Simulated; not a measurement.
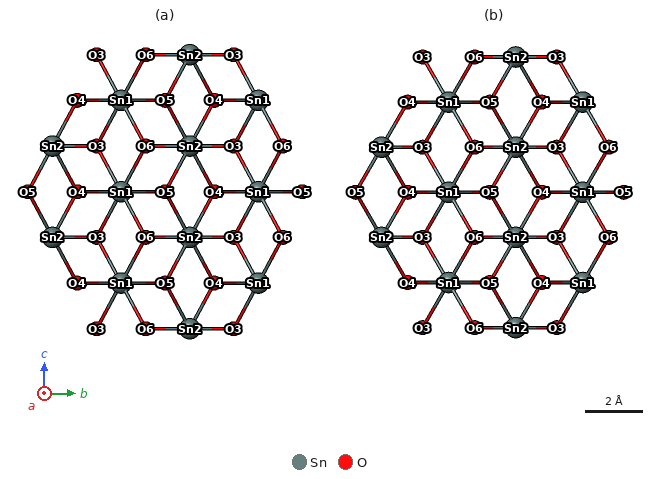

The structure of solid SnO2 (built on the database_58 type) (coarse preliminary run) before (left) and after (right) a relaxation, at one scale.

The picture is a ball-and-stick view of the atoms within 5.8 Å of the atom that moves most (axes of the cell of the calculation), seen along the a axis.

Case: structure listed in a database for this formula (Pnnm, No. 58).

Computed with DFT r2SCAN, scalar-relativistic, plane waves, PAW. Settings: plane-wave cutoff 500 eV; k-point mesh 4 × 4 × 6; occupations gaussian; smearing width 0.1 eV; no spin polarisation; cell and atoms relaxed; force threshold 0.04 eV/Å; at most 70 steps.

What changed between the two?

Answer. The energy falls by 16.4 meV per atom in 4 accepted moves (5 points after the start). Largest force component: 0.13 eV/Å at the start, 0.0011 eV/Å at the end. Pressure: −8.21 GPa at the start and 0.02 GPa at the end. The SCF was repeated once at an unchanged geometry on a basis and grid sized afresh for the cell, which shifted the energy by 0.3 meV per atom at most. The largest moves relative to the cell, 0.097 Å, are those of O3, O4, O5 and O6. O5 goes along [−1 −1 0]. Sn stays in place. The volume changes by −4.0 %, with a 4.788 → 4.759 Å (−0.6 %), b 4.867 → 4.760 Å (−2.2 %), c 3.241 → 3.201 Å (−1.2 %). Some distances before and after: Sn1–O4 2.096 → 2.059 Å, Sn1–O3 2.092 → 2.066 Å. The space group (tolerance 0.01 Å) goes from Pnnm (No. 58) to P4_2/mnm (No. 136). The run took 64 s on 1 thread of Arm Neoverse V2, with other jobs on the host, peak memory 0.52 GiB.
